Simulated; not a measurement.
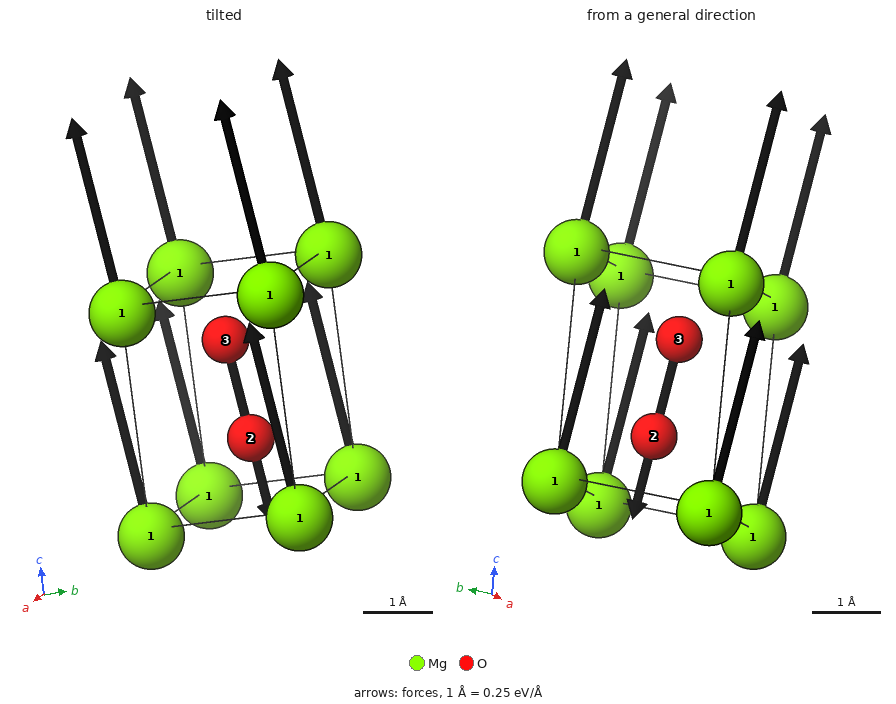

Drawn in the spheres-only manner and seen slightly off an axis and from a general direction. Atoms at the boundary of the cell (the run's own, in a reduced setting) (the box) are drawn once for each face, edge or corner they touch. The arrows are the computed forces on the atoms.

System: MgO₂. Theory: DFT PBEsol, scalar-relativistic, plane waves, PAW. Numerical settings: an energy cutoff of 420 eV, k-points about 0.19 Å⁻¹ apart, Gaussian smearing of 0.05 eV, no spin polarisation.

Q: Is this geometry relaxed?

A: No. The atoms still feel forces of up to about 0.63 eV/Å, far above a usual threshold of 0.01 to 0.03 eV/Å.

The structure comes from a structure listed in the Materials Project. The cell was then strained or its atoms displaced on purpose. It went into a calculation with the program.

The PBEsol single point behind this (3 atoms in its input) took 6.9 s (wall time) on one thread of Arm Neoverse V2, with a peak memory of 0.36 GiB. The host was shared, and the program was a development build.
